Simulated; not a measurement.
**Geometry relaxation, with input and output: SnO2 (part 1 of 2)**

- system: SnO2 (Pnnm, 6 atoms in the cell)
- method: DFT PBE, scalar-relativistic, plane waves, PAW, no spin polarisation

The structure comes from a database or a generator, so it may or may not be a known phase.

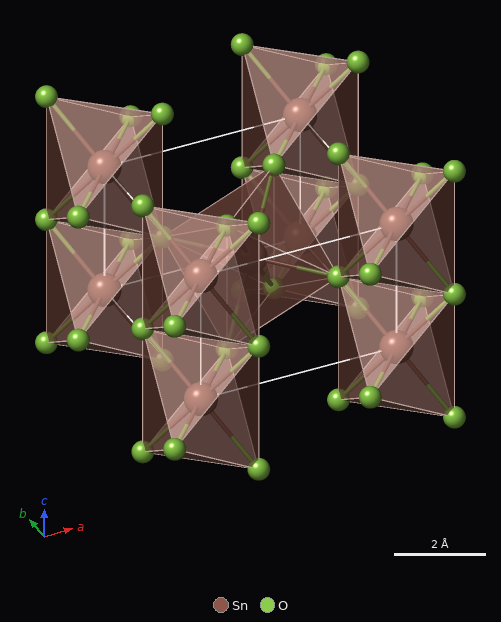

Figure 1. The starting structure (polyhedral view of the cell of the calculation, seen at an oblique angle; polyhedra are completed across the faces of the cell). An atom can appear more than once, as a periodic image.

The input:
```yaml
crystal:
  lattice:
    - [4.78800392, 0.0, 0.0]
    - [0.0, 4.86658192, 0.0]
    - [0.0, 0.0, 3.24089789]
  atoms:
    - { symbol: Sn, position: [0.5, 0.5, 0.5] }
    - { symbol: Sn, position: [0.0, 0.0, 0.0] }
    - { symbol: O, position: [0.29185501, 0.321042, 0.0] }
    - { symbol: O, position: [0.79185501, 0.178958, 0.5] }
    - { symbol: O, position: [0.20814499, 0.821042, 0.5] }
    - { symbol: O, position: [0.70814499, 0.678958, 0.0] }
basis:
  ecutwfc: 420
kpoints:
  mp_grid: { grid: [6, 6, 8] }
hamiltonian:
  xc: pbe
scf:
  occupations: { method: gaussian, width: 0.02 }
output:
  forces: true
  stress: true
  eigenvalues: true
  write_density: true
  write_potential: true
  elf: true
  volumetric_format: npy
relax:
  adjacent_minimum: "off"
  f_tol: 0.01
  max_steps: 80
  cell: { stress_tol: 0.05 }
```

Machine: 1 thread of Arm Neoverse V2, 24 GiB of memory available, shared host.

Launched with:
```bash
dft run input.yaml --threads 1 --pin off --max-ram 2560MiB --backend cpu --events-out ev --progress --plain --runs-dir out
```

The program's output:
```
Engine: dft, aarch64-unknown-linux-gnu
Pseudopotentials: kind: paw
Pseudopotential: Sn, paw, valence charge 14, recommended cutoff 420 eV (normal), Sn.paw
Pseudopotential: O, paw, valence charge 6, recommended cutoff 420 eV (normal), O.paw
Functional definition: PBE
  parameter kappa = 0.804
  parameter beta = 0.06672455060314922
  exchange = pbe_x(kappa = kappa, mu = beta*pi^2/3)
  correlation = pbe_c(beta = beta)
Crystal: 6 atoms, lattice volume = 75.517 Å³
Basis set: ecut = 420 eV, 1479 PW (Γ), exchange–correlation on 72×72×48 points (8 copies of the dense FFT grid, shifted against one another)
Bands: 32, of which v1, the nominal top of the filled ones, is band 26 counted from 1 (25 counted from 0)
Symmetry: 8 space group operations
Space group: Pnnm (ITA 58), of the structure as read, at distance tolerance 4.2e-5 Å
k-points: 80 of 288
Non-local potential: Sn, projectors of the file, l = 0: 2, l = 1: 2, l = 2: 2, l = 3: 2
Non-local potential: O, projectors of the file, l = 0: 2, l = 1: 2, l = 2: 1
PAW form: soft (Blöchl's): semilocal exchange-correlation on the pseudo side does not see the compensation charge
PAW one-centre angular grid: Sn, 590 points (default); XC on 64 Gauss nodes
PAW one-centre angular grid: O, 110 points (default); XC on 64 Gauss nodes
Initial density: superposition of atomic densities (neutral atoms: chi_scale 0, normalization atom), corrected by the library's trained network
Initial wavefunctions: pseudopotential atomic-orbital guess
Functional: x = pbe(κ = 0.804, μ = 0.2195149727645171), c = pbe(β = 0.06672455060314922)
SCF iter   1: F=—  HF=-14317.953927 eV  |F-HF|=—  |Δ(HF+E_count)|=         —  Δρ=1.34e-3  dr2=6.18e-4  ethr=1.77e-3  ⟨swp⟩=6.2  Hψ=11349  notcnv=0
preconditioner: auto → Resta (q_TF=auto, 2.564 Å⁻¹)  ε∞=3.6  [insulator: Δε(μ)=0.810 eV  Ē_g=19.221 eV  σ=0.020 eV  W_gap=1.00  n_scr=18 (ndim 8)  ℏωp=30.8 eV  f_vac=0.031  D(μ)=0.00/eV (n_scr^D=0)  ε∞_Penn≈3.6]
SCF iter   2: F=—  HF=-14317.955484 eV  |F-HF|=—  |Δ(HF+E_count)|=   1.56e-3  Δρ=6.41e-4  dr2=1.23e-4  ethr=1.19e-6  ⟨swp⟩=2.2  Hψ=5469  notcnv=0  defer=62
SCF iter   3: F=—  HF=-14317.955747 eV  |F-HF|=—  |Δ(HF+E_count)|=   2.63e-4  Δρ=2.63e-4  dr2=3.31e-5  ethr=2.37e-7  ⟨swp⟩=3.0  Hψ=4665  notcnv=0  defer=62
SCF iter   4: F=—  HF=-14317.955799 eV  |F-HF|=—  |Δ(HF+E_count)|=   5.21e-5  Δρ=4.37e-5  dr2=1.25e-6  ethr=6.36e-8  ⟨swp⟩=2.0  Hψ=3446  notcnv=0  defer=62
iter 5 did not close the SCF: its close was put off for the readings that it lacked (scf_convergence_deferred on its scf_iter line)
SCF iter   5: F=-14317.955801 eV  HF=-14317.955801 eV  |F-HF|=1.03e-7  |Δ(HF+E_count)|=   1.82e-6  Δρ=1.34e-5  dr2=8.81e-8  ethr=2.41e-9  ⟨swp⟩=2.1  Hψ=3845  notcnv=0  defer=62
SCF iter   6: F=-14317.955801 eV  HF=-14317.955801 eV  |F-HF|=5.45e-9  |Δ(HF+E_count)|=   1.25e-7  Δρ=4.01e-6  dr2=7.82e-9  ethr=1.69e-10  ⟨swp⟩=9.9  Hψ=18278  notcnv=0
SCF 1 converged in 6 iterations: F = -14317.955801 eV  dr2 = 7.82e-9
  greatest PAW one-centre occupation: 0.996 electrons in one spin orbital (limit 2), on the Sn atom at site 1 (counted from 0), in its partial waves of l = 2
relax step   1: F+E_penalty+E_count = -14317.95580090 eV  Δ(F+E_penalty+E_count) = +0.000e0 eV  max|allowed force component| = 6.022e-2 eV/Å  Δτ_max = 0.0000 Å  P = -0.547 GPa  Ω = 75.517 Å³  (6 SCF iters, dr2 threshold 1.00e-7 eV, accepted)
Crystal: 6 atoms, lattice volume = 75.413 Å³
Initial density: handed on by an earlier stage of this run
Initial wavefunctions: those handed on with the density
iter 1 solved again at ethr=4.84e-6 eV; its pass at ethr=3.10e-3 eV (dr2=2.51e-3 eV) is discarded
SCF iter   1: F=—  HF=-14317.961861 eV  |F-HF|=—  |Δ(HF+E_count)|=         —  Δρ=3.96e-3  dr2=2.57e-3  ethr=4.84e-6  ⟨swp⟩=2.2  Hψ=12832  notcnv=0
preconditioner: auto → Resta (q_TF=auto, 2.564 Å⁻¹)  ε∞=3.6  [insulator: Δε(μ)=0.779 eV  Ē_g=19.248 eV  σ=0.020 eV  W_gap=1.00  n_scr=18 (ndim 8)  ℏωp=30.8 eV  f_vac=0.031  D(μ)=0.00/eV (n_scr^D=0)  ε∞_Penn≈3.6]
SCF iter   2: F=—  HF=-14317.961786 eV  |F-HF|=—  |Δ(HF+E_count)|=   7.45e-5  Δρ=1.99e-3  dr2=7.53e-4  ethr=4.84e-6  ⟨swp⟩=1.0  Hψ=2560  notcnv=0
SCF iter   3: F=—  HF=-14317.961807 eV  |F-HF|=—  |Δ(HF+E_count)|=   2.08e-5  Δρ=3.66e-4  dr2=8.01e-5  ethr=1.45e-6  ⟨swp⟩=1.6  Hψ=3360  notcnv=0
SCF iter   4: F=—  HF=-14317.961797 eV  |F-HF|=—  |Δ(HF+E_count)|=   1.02e-5  Δρ=1.02e-4  dr2=5.16e-6  ethr=1.54e-7  ⟨swp⟩=2.0  Hψ=3535  notcnv=0
SCF iter   5: F=-14317.961800 eV  HF=-14317.961800 eV  |F-HF|=3.91e-7  |Δ(HF+E_count)|=   2.95e-6  Δρ=2.56e-5  dr2=3.20e-7  ethr=1.15e-9  ⟨swp⟩=7.7  Hψ=18133  notcnv=0
SCF 2 converged in 5 iterations: F = -14317.961800 eV  dr2 = 3.20e-7
relax step   2: F+E_penalty+E_count = -14317.96180034 eV  Δ(F+E_penalty+E_count) = -5.999e-3 eV  max|allowed force component| = 4.057e-2 eV/Å  Δτ_max = 0.0210 Å  P = -0.108 GPa  Ω = 75.413 Å³  energy of the carried Pulay correction = +5.239e-4 eV  (5 SCF iters, dr2 threshold 6.00e-7 eV, accepted)
Crystal: 6 atoms, lattice volume = 75.599 Å³
iter 1 solved again at ethr=4.75e-5 eV; its pass at ethr=3.10e-3 eV (dr2=2.47e-2 eV) is discarded
SCF iter   1: F=—  HF=-14317.968048 eV  |F-HF|=—  |Δ(HF+E_count)|=         —  Δρ=1.26e-2  dr2=2.50e-2  ethr=4.75e-5  ⟨swp⟩=2.1  Hψ=12237  notcnv=0
preconditioner: auto → Resta (q_TF=auto, 2.563 Å⁻¹)  ε∞=3.6  [insulator: Δε(μ)=0.673 eV  Ē_g=19.234 eV  σ=0.020 eV  W_gap=1.00  n_scr=18 (ndim 8)  ℏωp=30.8 eV  f_vac=0.034  D(μ)=0.00/eV (n_scr^D=0)  ε∞_Penn≈3.6]
SCF iter   2: F=—  HF=-14317.967747 eV  |F-HF|=—  |Δ(HF+E_count)|=   3.01e-4  Δρ=6.42e-3  dr2=7.97e-3  ethr=4.75e-5  ⟨swp⟩=2.0  Hψ=2812  notcnv=0
SCF iter   3: F=—  HF=-14317.967686 eV  |F-HF|=—  |Δ(HF+E_count)|=   6.12e-5  Δρ=4.22e-4  dr2=1.33e-4  ethr=1.53e-5  ⟨swp⟩=2.0  Hψ=2908  notcnv=0
SCF iter   4: F=—  HF=-14317.967746 eV  |F-HF|=—  |Δ(HF+E_count)|=   6.02e-5  Δρ=2.03e-4  dr2=2.14e-5  ethr=2.55e-7  ⟨swp⟩=2.0  Hψ=3516  notcnv=0
SCF iter   5: F=—  HF=-14317.967699 eV  |F-HF|=—  |Δ(HF+E_count)|=   4.70e-5  Δρ=9.48e-5  dr2=4.99e-6  ethr=4.11e-8  ⟨swp⟩=2.0  Hψ=3712  notcnv=0
SCF iter   6: F=—  HF=-14317.967701 eV  |F-HF|=—  |Δ(HF+E_count)|=   1.13e-6  Δρ=2.79e-5  dr2=4.18e-7  ethr=9.60e-9  ⟨swp⟩=2.0  Hψ=3387  notcnv=0
SCF iter   7: F=-14317.967701 eV  HF=-14317.967701 eV  |F-HF|=2.03e-8  |Δ(HF+E_count)|=   3.02e-7  Δρ=5.91e-6  dr2=2.30e-8  ethr=1.98e-10  ⟨swp⟩=10.4  Hψ=18469  notcnv=0
SCF 3 converged in 7 iterations: F = -14317.967701 eV  dr2 = 2.30e-8
  greatest PAW one-centre occupation: 0.996 electrons in one spin orbital (limit 2), on the Sn atom at site 0 (counted from 0), in its partial waves of l = 2
relax step   3: F+E_penalty+E_count = -14317.96770087 eV  Δ(F+E_penalty+E_count) = -5.901e-3 eV  max|allowed force component| = 3.704e-2 eV/Å  Δτ_max = 0.0686 Å  P = -0.331 GPa  Ω = 75.599 Å³  energy of the carried Pulay correction = -4.151e-4 eV  (7 SCF iters, dr2 threshold 1.03e-7 eV, accepted)
Crystal: 6 atoms, lattice volume = 75.443 Å³
Basis set: ecut = 420 eV, 1491 PW (Γ), exchange–correlation on 72×72×48 points (8 copies of the dense FFT grid, shifted against one another)
iter 1 solved again at ethr=9.59e-7 eV; its pass at ethr=3.10e-3 eV (dr2=4.99e-4 eV) is discarded
SCF iter   1: F=—  HF=-14317.969373 eV  |F-HF|=—  |Δ(HF+E_count)|=         —  Δρ=1.55e-3  dr2=5.27e-4  ethr=9.59e-7  ⟨swp⟩=2.5  Hψ=13339  notcnv=0
preconditioner: auto → Resta (q_TF=auto, 2.564 Å⁻¹)  ε∞=3.6  [insulator: Δε(μ)=0.684 eV  Ē_g=19.262 eV  σ=0.020 eV  W_gap=1.00  n_scr=18 (ndim 8)  ℏωp=30.8 eV  f_vac=0.035  D(μ)=0.00/eV (n_scr^D=0)  ε∞_Penn≈3.6]
SCF iter   2: F=—  HF=-14317.969275 eV  |F-HF|=—  |Δ(HF+E_count)|=   9.78e-5  Δρ=7.77e-4  dr2=1.46e-4  ethr=9.59e-7  ⟨swp⟩=1.8  Hψ=3454  notcnv=0
SCF iter   3: F=—  HF=-14317.969279 eV  |F-HF|=—  |Δ(HF+E_count)|=   3.63e-6  Δρ=1.95e-4  dr2=2.23e-5  ethr=2.80e-7  ⟨swp⟩=2.5  Hψ=3875  notcnv=0
SCF iter   4: F=—  HF=-14317.969276 eV  |F-HF|=—  |Δ(HF+E_count)|=   2.83e-6  Δρ=4.90e-5  dr2=1.12e-6  ethr=4.29e-8  ⟨swp⟩=2.0  Hψ=3508  notcnv=0
SCF iter   5: F=-14317.969277 eV  HF=-14317.969277 eV  |F-HF|=7.56e-8  |Δ(HF+E_count)|=   8.24e-7  Δρ=1.06e-5  dr2=5.76e-8  ethr=1.15e-9  ⟨swp⟩=10.2  Hψ=18733  notcnv=0
SCF 4 converged in 5 iterations: F = -14317.969277 eV  dr2 = 5.76e-8
relax step   4: F+E_penalty+E_count = -14317.96927704 eV  Δ(F+E_penalty+E_count) = -1.576e-3 eV  max|allowed force component| = 1.199e-2 eV/Å  Δτ_max = 0.0080 Å  P = +0.032 GPa  Ω = 75.443 Å³  energy of the carried Pulay correction = +3.753e-4 eV  (5 SCF iters, dr2 threshold 6.00e-7 eV, accepted)
Crystal: 6 atoms, lattice volume = 75.461 Å³
Basis set: ecut = 420 eV, 1487 PW (Γ), exchange–correlation on 72×72×48 points (8 copies of the dense FFT grid, shifted against one another)
iter 1 solved again at ethr=2.49e-8 eV; its pass at ethr=3.10e-3 eV (dr2=1.29e-5 eV) is discarded
SCF iter   1: F=—  HF=-14317.969286 eV  |F-HF|=—  |Δ(HF+E_count)|=         —  Δρ=2.45e-4  dr2=1.45e-5  ethr=2.49e-8  ⟨swp⟩=3.1  Hψ=12916  notcnv=0
preconditioner: auto → Resta (q_TF=auto, 2.564 Å⁻¹)  ε∞=3.6  [insulator: Δε(μ)=0.679 eV  Ē_g=19.258 eV  σ=0.020 eV  W_gap=1.00  n_scr=18 (ndim 8)  ℏωp=30.8 eV  f_vac=0.035  D(μ)=0.00/eV (n_scr^D=0)  ε∞_Penn≈3.6]
SCF iter   2: F=—  HF=-14317.969232 eV  |F-HF|=—  |Δ(HF+E_count)|=   5.31e-5  Δρ=1.26e-4  dr2=4.47e-6  ethr=2.49e-8  ⟨swp⟩=1.0  Hψ=2560  notcnv=0
SCF iter   3: F=—  HF=-14317.969230 eV  |F-HF|=—  |Δ(HF+E_count)|=   2.01e-6  Δρ=2.46e-5  dr2=3.51e-7  ethr=8.60e-9  ⟨swp⟩=2.6  Hψ=3639  notcnv=0
SCF iter   4: F=—  HF=-14317.969230 eV  |F-HF|=—  |Δ(HF+E_count)|=   5.49e-8  Δρ=7.70e-6  dr2=2.63e-8  ethr=6.76e-10  ⟨swp⟩=2.0  Hψ=3611  notcnv=0
SCF iter   5: F=-14317.969230 eV  HF=-14317.969230 eV  |F-HF|=1.42e-9  |Δ(HF+E_count)|=   1.25e-8  Δρ=1.79e-6  dr2=1.38e-9  ethr=2.11e-11  ⟨swp⟩=7.9  Hψ=14882  notcnv=0
SCF 5 converged in 5 iterations: F = -14317.969230 eV  dr2 = 1.38e-9
relax step   5: F+E_penalty+E_count = -14317.96923043 eV  Δ(F+E_penalty+E_count) = +4.662e-5 eV  max|allowed force component| = 2.011e-4 eV/Å  Δτ_max = 0.0013 Å  P = +0.001 GPa  Ω = 75.461 Å³  energy of the carried Pulay correction = +2.846e-4 eV  (5 SCF iters, dr2 threshold 1.10e-8 eV, accepted)
Initial wavefunctions: pseudopotential atomic-orbital guess (no wavefunctions were taken with the density)
iter 1 solved again at ethr=2.04e-8 eV; its pass at ethr=3.10e-3 eV (dr2=1.06e-5 eV) is discarded
SCF iter   1: F=—  HF=-14317.969128 eV  |F-HF|=—  |Δ(HF+E_count)|=         —  Δρ=9.70e-5  dr2=5.21e-7  ethr=2.04e-8  ⟨swp⟩=3.7  Hψ=18958  notcnv=0
preconditioner: auto → Resta (q_TF=auto, 2.564 Å⁻¹)  ε∞=3.6  [insulator: Δε(μ)=0.680 eV  Ē_g=19.258 eV  σ=0.020 eV  W_gap=1.00  n_scr=18 (ndim 8)  ℏωp=30.8 eV  f_vac=0.035  D(μ)=0.00/eV (n_scr^D=0)  ε∞_Penn≈3.6]
SCF iter   2: F=—  HF=-14317.969113 eV  |F-HF|=—  |Δ(HF+E_count)|=   1.50e-5  Δρ=4.97e-5  dr2=1.35e-7  ethr=1.00e-9  ⟨swp⟩=2.1  Hψ=3541  notcnv=0
SCF iter   3: F=—  HF=-14317.969126 eV  |F-HF|=—  |Δ(HF+E_count)|=   1.27e-5  Δρ=1.54e-6  dr2=1.03e-9  ethr=2.60e-10  ⟨swp⟩=2.0  Hψ=3840  notcnv=0
SCF iter   4: F=—  HF=-14317.969126 eV  |F-HF|=—  |Δ(HF+E_count)|=  4.73e-10  Δρ=6.53e-7  dr2=1.14e-10  ethr=1.00e-12  ⟨swp⟩=7.7  Hψ=13590  notcnv=0
SCF iter   5: F=-14317.969126 eV  HF=-14317.969126 eV  |F-HF|=1.46e-11  |Δ(HF+E_count)|=  4.00e-10  Δρ=1.60e-7  dr2=1.13e-11  ethr=1.00e-12  ⟨swp⟩=6.6  Hψ=11595  notcnv=0
SCF 6 converged in 5 iterations: F = -14317.969126 eV  dr2 = 1.13e-11
relax step   6: F+E_penalty+E_count = -14317.96912583 eV  Δ(F+E_penalty+E_count) = +1.046e-4 eV  max|allowed force component| = 2.691e-4 eV/Å  Δτ_max = 0.0000 Å  P = -0.003 GPa  Ω = 75.461 Å³  stress off target by 8.55e-2 GPa  SCF on the basis re-selected at this cell (its energy is not comparable with the rows above)  (5 SCF iters)
basis re-selected at this cell: Δ(F+E_penalty+E_count) = +1.046e-4 eV, ΔP = -0.004 GPa vs the last step (what re-selecting the basis moved, of the pressure what is left beyond the Pulay correction that the steps carried, after the strain that the cell walked since its last selection, with what the two solves' SCF thresholds leave and, on support functions, any second-order correction that the steps lacked; it is no measure of the basis error at this ecutwfc). This SCF's stress stands 8.55e-2 GPa from its target on what of the cell is left free (relax.cell.stress_tol is 5.00e-2 GPa) and its largest allowed force component is 2.69e-4 eV/Å (relax.f_tol is 1.00e-2 eV/Å): not within both, so this SCF does not close the relaxation
Crystal: 6 atoms, lattice volume = 75.463 Å³
Basis set: ecut = 420 eV, 1495 PW (Γ), exchange–correlation on 72×72×48 points (8 copies of the dense FFT grid, shifted against one another)
iter 1 solved again at ethr=3.06e-8 eV; its pass at ethr=3.10e-3 eV (dr2=1.59e-5 eV) is discarded
SCF iter   1: F=—  HF=-14317.969198 eV  |F-HF|=—  |Δ(HF+E_count)|=         —  Δρ=3.11e-4  dr2=1.79e-5  ethr=3.06e-8  ⟨swp⟩=3.0  Hψ=13471  notcnv=0
SCF iter   2: F=—  HF=-14317.969143 eV  |F-HF|=—  |Δ(HF+E_count)|=   5.41e-5  Δρ=1.60e-4  dr2=6.01e-6  ethr=3.06e-8  ⟨swp⟩=1.0  Hψ=2560  notcnv=0
SCF iter   3: F=—  HF=-14317.969144 eV  |F-HF|=—  |Δ(HF+E_count)|=   2.74e-7  Δρ=1.45e-5  dr2=1.34e-7  ethr=1.16e-8  ⟨swp⟩=2.0  Hψ=3840  notcnv=0
SCF iter   4: F=—  HF=-14317.969144 eV  |F-HF|=—  |Δ(HF+E_count)|=   8.26e-8  Δρ=8.74e-6  dr2=4.18e-8  ethr=3.52e-11  ⟨swp⟩=9.0  Hψ=15998  notcnv=0
SCF iter   5: F=-14317.969144 eV  HF=-14317.969144 eV  |F-HF|=1.69e-9  |Δ(HF+E_count)|=   2.21e-9  Δρ=2.31e-6  dr2=2.80e-9  ethr=3.52e-11  ⟨swp⟩=8.2  Hψ=15135  notcnv=0
SCF 7 converged in 5 iterations: F = -14317.969144 eV  dr2 = 2.80e-9
relax step   7: F+E_penalty+E_count = -14317.96914380 eV  Δ(F+E_penalty+E_count) = -1.797e-5 eV  max|allowed force component| = 1.198e-4 eV/Å  Δτ_max = 0.0015 Å  P = +0.001 GPa  Ω = 75.463 Å³  energy of the carried Pulay correction = -1.379e-5 eV  (5 SCF iters, dr2 threshold 1.83e-8 eV, accepted)
iter 1 solved again at ethr=1.90e-8 eV; its pass at ethr=3.10e-3 eV (dr2=9.86e-6 eV) is discarded
SCF iter   1: F=—  HF=-14317.969268 eV  |F-HF|=—  |Δ(HF+E_count)|=         —  Δρ=2.56e-5  dr2=1.77e-8  ethr=1.90e-8  ⟨swp⟩=3.8  Hψ=18972  notcnv=0
preconditioner: auto → Resta (q_TF=auto, 2.564 Å⁻¹)  ε∞=3.6  [insulator: Δε(μ)=0.681 eV  Ē_g=19.258 eV  σ=0.020 eV  W_gap=1.00  n_scr=18 (ndim 8)  ℏωp=30.8 eV  f_vac=0.035  D(μ)=0.00/eV (n_scr^D=0)  ε∞_Penn≈3.6]
SCF iter   2: F=—  HF=-14317.969218 eV  |F-HF|=—  |Δ(HF+E_count)|=   5.03e-5  Δρ=1.29e-5  dr2=4.61e-9  ethr=3.40e-11  ⟨swp⟩=3.0  Hψ=5286  notcnv=0
SCF iter   3: F=—  HF=-14317.969220 eV  |F-HF|=—  |Δ(HF+E_count)|=   1.72e-6  Δρ=7.92e-7  dr2=1.61e-10  ethr=8.87e-12  ⟨swp⟩=2.0  Hψ=3766  notcnv=0
SCF iter   4: F=-14317.969220 eV  HF=-14317.969220 eV  |F-HF|=3.64e-10  |Δ(HF+E_count)|=   2.73e-9  Δρ=2.87e-7  dr2=3.84e-11  ethr=1.00e-12  ⟨swp⟩=7.2  Hψ=12922  notcnv=0
SCF 8 converged in 4 iterations: F = -14317.969220 eV  dr2 = 3.84e-11
relax step   8: F+E_penalty+E_count = -14317.96921978 eV  Δ(F+E_penalty+E_count) = -7.598e-5 eV  max|allowed force component| = 1.333e-4 eV/Å  Δτ_max = 0.0000 Å  P = +0.002 GPa  Ω = 75.463 Å³  stress off target by 1.66e-2 GPa  SCF on the basis re-selected at this cell (its energy is not comparable with the rows above)  (4 SCF iters)
```
